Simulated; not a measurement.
# ZrN: what the fields show

Input file:

```
crystal:
  lattice:
    - [0.0, 2.3, 2.3]
    - [2.3, 0.0, 2.3]
    - [2.3, 2.3, 0.0]
  atoms:
    - { symbol: Zr, position: [0.5, 0.5, 0.5] }
    - { symbol: "N", position: [0.0, 0.0, 0.0] }
scf:
  occupations: { method: methfessel_paxton, width: 0.1 }
output:
  forces: true
  stress: true
  eigenvalues: true
  write_density: true
  write_potential: true
  elf: true
  volumetric_format: npy
hamiltonian:
  xc: pbe
relax:
  f_tol: 0.002
  adjacent_minimum: "off"
  cell: { stress_tol: 0.05, p_target: 0 }
kpoints:
  mp_grid: { grid: [16, 16, 16] }
```

Command:

```sh
dft run input.yaml --threads 4 --pin off --max-ram 12288MiB --backend cpu --events-out ev --progress --plain --runs-dir out
```

Below, planes, directions and counts refer to the conventional cell (a = 4.59 Å, b = 4.59 Å, c = 4.59 Å, α = 90.00°, β = 90.00°, γ = 90.00°).

The fields are those of the relaxed geometry.

Space group Fm-3m; computed without spin polarisation.

These are results of DFT PBE, scalar-relativistic, plane waves, PAW, not measurements.

The density is the valence pseudo-density of a PAW calculation; it isn't the true density close to the nuclei.

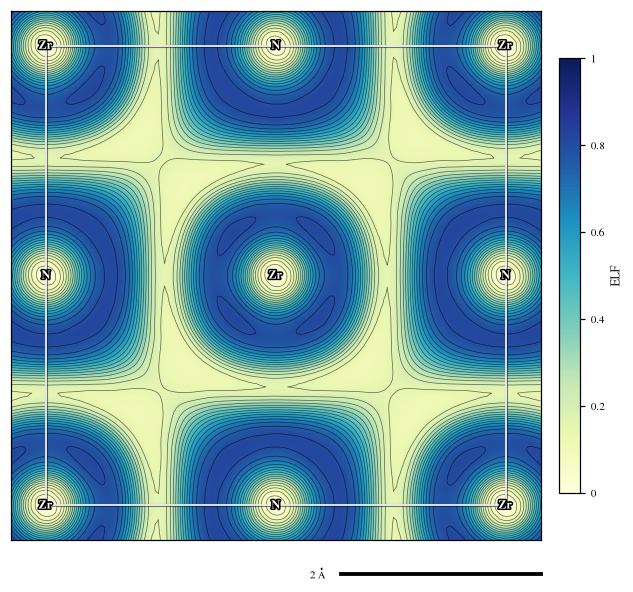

Figure 1. ELF on the (010) plane of the conventional cell.

Q: Describe what can be read from this map.

A:
- Atoms in the plane: Zr and N.
- Zr–N (2.30 Å): the ELF peaks at about 0.80 in the valence shell of N, 0.7 Å from its nucleus, and drops to about 0.15 between the two atoms (no localised pair shows between them).
- The features right at Zr lie inside the PAW spheres, where the map follows smoothed inner orbitals and isn't to be read closely.

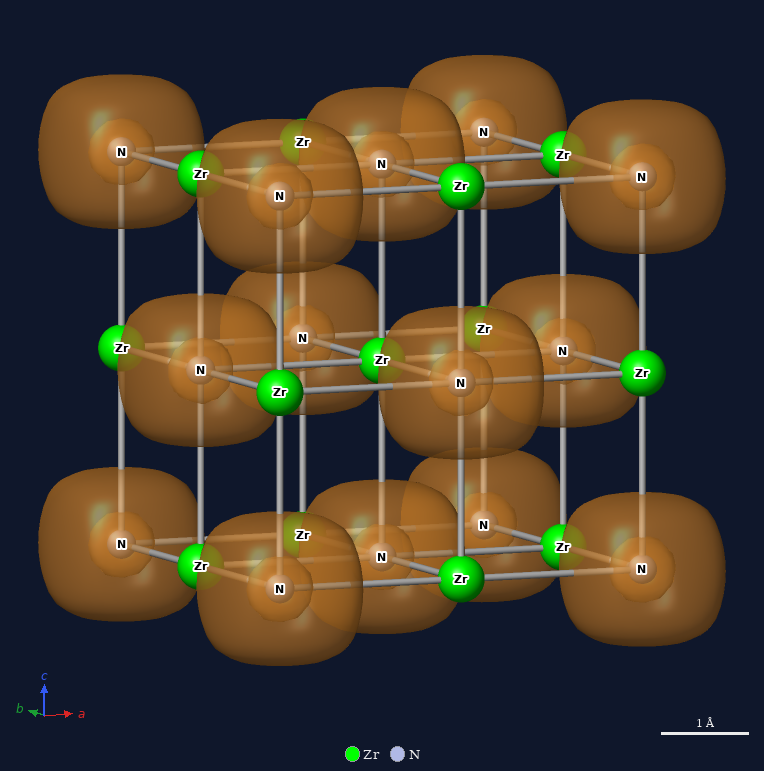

Figure 2. Isosurface of the ELF at 0.6 (orange), seen slightly off an axis. Only the valence region is drawn (cores and ρ < 0.01 e/Å³ removed). Sticks mark near contacts.

Q: Identify the bonds, lone pairs and shells in this picture.

A: The ELF exceeds this value in four regions wrapped around N (the valence shell of each), counted in one cell of 8 atoms. Any copies at cell faces, edges or corners count once.

Q: Does the calculation give a band gap?

A: It is gapless in this calculation (a metal or semimetal).

Time and hardware: the PBE cell relaxation behind this (2 atoms in its input) needed 2.6 s of wall time on 4 threads of Intel Xeon Platinum 8488C (Sapphire Rapids), with a peak memory of 0.42 GiB. The host was shared with other jobs. The program was a development build.
